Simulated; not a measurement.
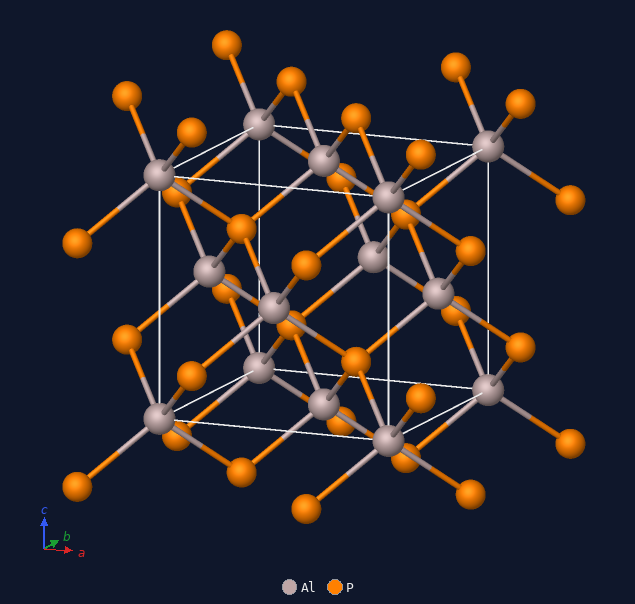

Ball-and-stick drawing of the structure, looking slightly off an axis. The lines enclose the conventional unit cell; boundary atoms appear with their images. Some neighbours outside the box are added. Cell: a = 5.51 Å, b = 5.51 Å, c = 5.51 Å, α = 90.00°, β = 90.00°, γ = 90.00°.

Its origin is a structure as deposited in the Crystallography Open Database. Earlier steps of the study may have refined or changed the cell and positions. The program was used for an electronic-structure calculation on it.

Q: Notes on the structure:

A: Its composition is AlP. It belongs to space group F-43m (No. 216) and has a face-centred cubic lattice. In terms of structure types, this is zinc blende (sphalerite type). Counting shared atoms by their share gives 4 Al, 4 P, or 8 atoms. Each Al atom is coordinated by four P in a tetrahedral arrangement at about 2.4 Å. The neighbours of P are four Al in a tetrahedral arrangement at about 2.4 Å. The bonds build a three-dimensional framework.

Level of theory: DFT r2SCAN, scalar-relativistic, plane waves, PAW. Settings were an energy cutoff of 500 eV, k-points about 0.25 Å⁻¹ apart, Gaussian smearing of 0.02 eV, no spin polarisation.

Q: Metal or not?

A: A semiconductor at this level, with a gap of 1.95 eV, indirect.

Q: How are the electrons shared out in a Bader analysis?

A: Al +2.18 e; P -2.18 e.

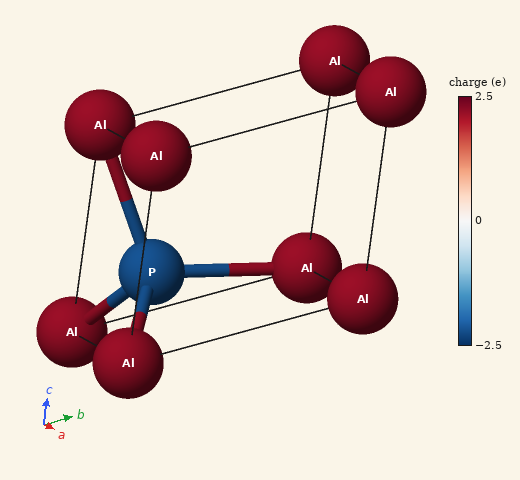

The atoms coloured by those charges. The run's cell of 2 atoms is drawn, so axes and origin can differ from the first picture.

Q: Do the forces and the stress vanish for this geometry?

A: No. All forces vanish to within 0.01 eV/Å. The pressure is -1.3 GPa, so the cell would contract.

The r2SCAN single point behind this (2 atoms in its input) took 27 s on one thread of Arm Neoverse V1. Command: `dft run input.yaml --threads 1 --pin off --max-ram 2560MiB --backend cpu --events-out ev --progress --plain --runs-dir out`. The host was shared with other jobs. The program was a development build.
